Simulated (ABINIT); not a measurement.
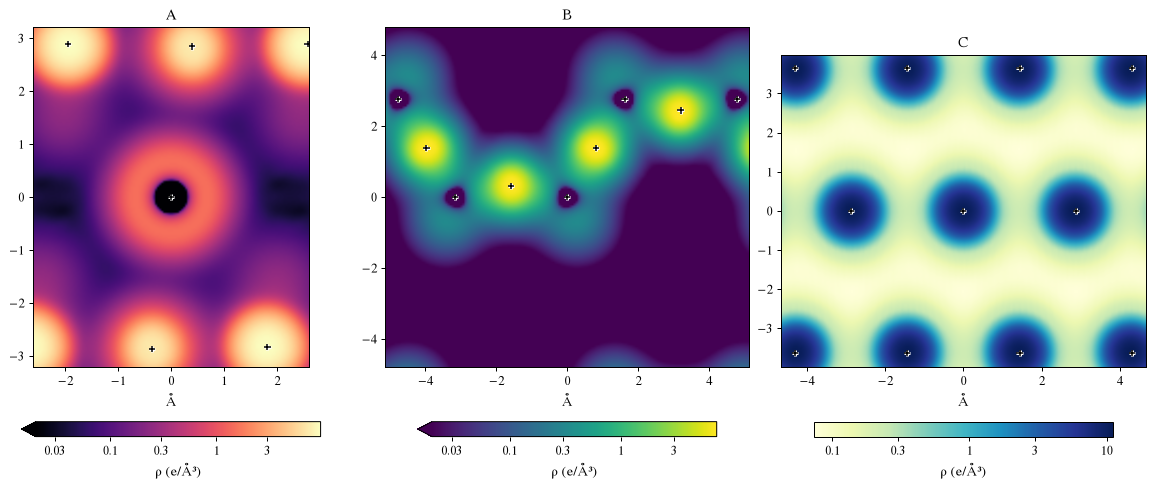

The valence charge density (pseudo) of 3 systems, each on a plane through atoms (crosses mark nuclei in the plane).

Level of theory: ABINIT, Kohn-Sham DFT of a periodic cell, PBE, JTH PAW PBE v2.0.

System 1: BaTiO₃, the (11̄0) plane of the conventional cell. Space group P1; not relaxed (largest force 0.8 eV/Å); computed pressure about 19 GPa in this cell.

```cif
data_structure
_symmetry_space_group_name_H-M 'P 1'
_symmetry_Int_Tables_number 1
_cell_length_a 3.7528
_cell_length_b 3.7935
_cell_length_c 4.5257
_cell_angle_alpha 86.477
_cell_angle_beta 81.968
_cell_angle_gamma 80.296
_cell_volume 62.84
loop_
_atom_site_label
_atom_site_type_symbol
_atom_site_fract_x
_atom_site_fract_y
_atom_site_fract_z
_atom_site_occupancy
Ba1 Ba 0.00364 0.99850 0.00273 1
Ti1 Ti 0.50025 0.51018 0.48839 1
O1 O 0.99835 0.49504 0.50718 1
O2 O 0.49991 0.99454 0.49846 1
O3 O 0.49786 0.49796 0.00701 1
```

System 2: SiO₂, the (100) plane of the conventional cell. Space group Imma; a cell that goes back to a database of computed crystals (as listed there, or changed since), not necessarily the ambient phase; computed pressure about 2 GPa in this cell.

System 3: Ge, the (110) plane of the conventional cell. Space group C2/m; a cell that goes back to a database of computed crystals (as listed there, or changed since), not necessarily the ambient phase.

```
Ge
1.0
     4.99180    0.00000   -2.87389
     0.00000    5.30173    0.00000
     0.00000    0.00000    2.87389
Ge
4
Direct
  0.24275 0.00000 0.04485
  0.74275 0.50000 0.04485
  0.75709 0.00016 0.95515
  0.25709 0.50016 0.95515
```

Match each panel to its system.

Answer. Panel A is system 1, BaTiO₃: the plane holds Ba, Ti and O. Panel B is system 2, SiO₂: the plane holds Si and O. Si–O (1.60 Å): the density is about 1.3 e/Å³ at the midpoint. Panel C is system 3, Ge: the plane holds Ge. Ge–Ge (2.87 Å): ρ is about 0.23 e/Å³ halfway.

Timing: 3 timed runs behind this (PBE single point; inputs of 2 to 12 atoms) needed 79 s to 9.6 min of wall time each, on 1 to 4 threads or MPI ranks of Arm Neoverse V1 or Arm Neoverse V2. Launch command of the longest: `abinit run.abi > log 2>&1`. The hosts were shared with other jobs.
